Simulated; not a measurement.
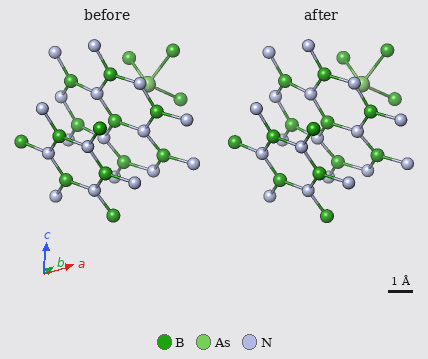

The structure of a defect cell of composition B₃₂AsN₃₁ (cell charge −1) (coarse preliminary run) before (left) and after (right) a relaxation, at one scale.

A ball-and-stick model of the atoms within 4.2 Å of the atom that moves most (axes of the cell of the calculation), seen slightly off an axis.

Case: As on a N site (a), charge -1, atoms relaxed at the host's cell.

Computed with an electronic-structure code, DFT PBE+D3(BJ), scalar-relativistic, plane waves, PAW. Settings: plane-wave cutoff 420 eV; k-point mesh 1 × 1 × 1; occupations gaussian; smearing width 0.01 eV; collinear spin; atoms relaxed in a fixed cell; force threshold 0.025 eV/Å; at most 45 steps.

**What changed between the two?**

The energy falls by 67.7 meV per cell of the calculation in 5 accepted moves (6 points after the start). The largest force component goes from 0.51 to 0.005 eV/Å. The line search rejected the trial step at point 2 of the run, counted from 0. A B atom moves most: 0.11 Å along [−1 −1 −1]. By element the largest moves are B 0.11 Å, N 0.03 Å, As 0.01 Å. The lattice vectors keep their values. Near-neighbour distances that change, for instance: As–B 1.915 → 1.923 Å.

Limits of the set-up: the cell is charged, on a uniform background, and energies carry no finite-size correction.

Cost: the PBE+D3(BJ) relaxation behind this (64 atoms in its input) needed 53 s on 4 threads of Arm Neoverse V1, with a peak memory of 1 GiB. The command was `dft run input.yaml --threads 4 --pin off --max-ram 8192MiB --backend cpu --events-out ev --progress --plain --runs-dir out`. The machine was shared, and the program was a development build.
